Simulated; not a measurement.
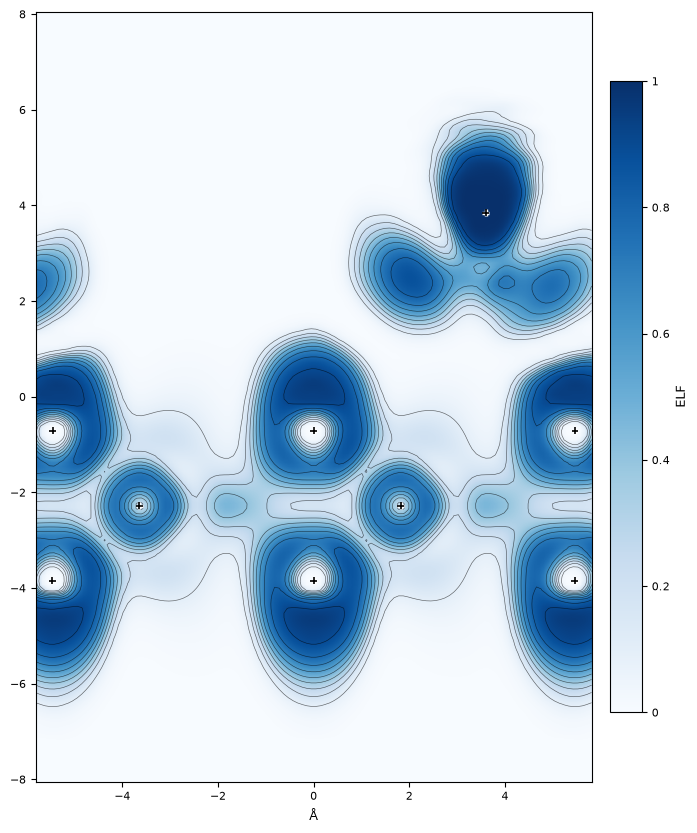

The ELF on a plane through atoms (crosses mark nuclei in the plane).

Method: DFT PBE+D3(BJ), scalar-relativistic, plane waves, PAW.

Candidates:
A. Mo$_{4}$H$_{2}$CS$_{8}$O$_{2}$ (slab), a = 6.31 Å, b = 6.31 Å, c = 24.02 Å, α = 90.00°, β = 90.00°, γ = 120.00°. Computed without spin polarisation.
B. TiCl$_{3}$, a = 5.96 Å, b = 5.96 Å, c = 17.61 Å, α = 90.00°, β = 90.00°, γ = 120.00°. Space group R-3; spin-polarised.
C. MoS$_{2}$ (slab), a = 6.31 Å, b = 6.31 Å, c = 19.13 Å, α = 90.00°, β = 90.00°, γ = 120.00°. Computed without spin polarisation.

Which candidate gave the map?

Candidate A: Mo$_{4}$H$_{2}$CS$_{8}$O$_{2}$ on the (110) plane of the calculation cell, a cut from vacuum to vacuum, which holds S, Mo and H. Mo–S (2.40 Å): the ELF peaks at about 0.85 in the valence shell of S, 0.8 Å from its nucleus, and is about 0.45 at the midpoint.

Timing: 3 timed runs behind this (inputs of 8 to 17 atoms) took 11 s to 21 min of wall time each, on 1 to 4 threads of Arm Neoverse V1 or Intel Xeon at 2.5 GHz (Skylake/Cascade Lake). The hosts were shared, so the times are rough. The program was a development build.
